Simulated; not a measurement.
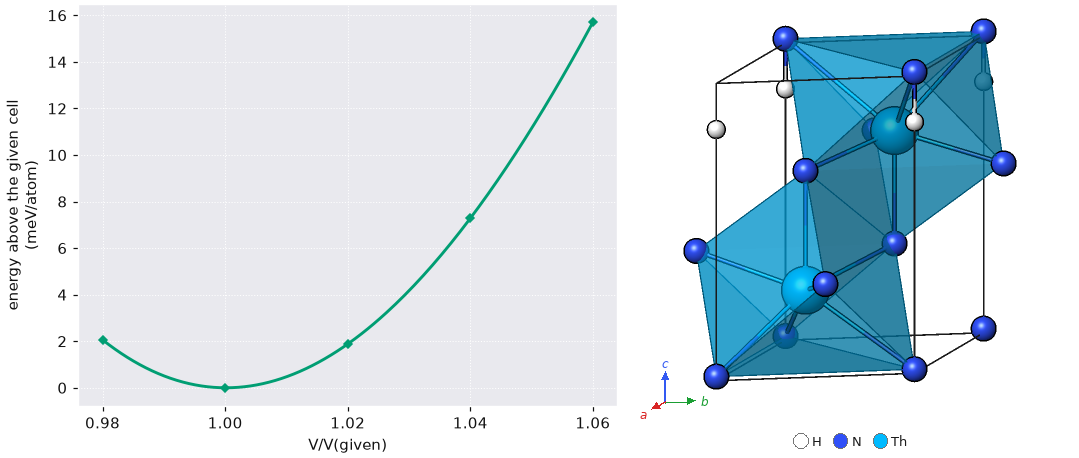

The picture above shows the energy above the given cell against V/V(given) for Th₂HN₃, space group P3m1 (No. 156). The conventional cell is drawn beside the plot.

The given structure:
```
H N Th
1.0
     4.01410    0.00000    0.00000
    -2.00705    3.47631    0.00000
     0.00000    0.00000    6.07385
H N Th
1 3 2
Direct
  0.00000 0.00000 0.84504
  0.66667 0.33333 0.65218
  0.33333 0.66667 0.35390
  0.00000 0.00000 0.01387
  0.66667 0.33333 0.25097
  0.33333 0.66667 0.73404
```

Method: plane-wave density functional theory, PAW datasets, Gaussian smearing 0.05 eV: equation of state, the given zero-pressure cell scaled in volume with shape and atoms relaxed (as far as symmetry leaves them free). Level: r2SCAN with rVV10, no spin polarisation. The state reached is without moments.

exact exchange fraction 0; fraction rule fixed; exchange screening 0 1/Å; wave cutoff 500 eV; k mesh 6×6×4.

V(given) is 14.13 Å³/atom.

From this curve and the settings, what does the calculation give for the pressure at the same points?

The pressure falls from 2.37 GPa at V/V(given) 0.98 to −5.55 GPa at 1.06, and changes sign near 1.00.

| V/V(given) | pressure (GPa) |
| --- | --- |
| 0.98 | 2.37 |
| 1.00 | 0.01 |
| 1.02 | −2.11 |
| 1.04 | −3.97 |
| 1.06 | −5.55 |

Keep in mind: no spin-orbit coupling, which matters for these elements.

Run times: 5 of the runs behind this (inputs of 6 atoms) needed 20 to 29 s of wall time each (median 25 s), on 8 threads of Arm Neoverse V1. Launch command: `dft run input.yaml --threads 8 --pin off --max-ram 12288MiB --backend cpu --events-out ev --progress --plain --runs-dir out`. The hosts were shared with other jobs. The program was a development build.
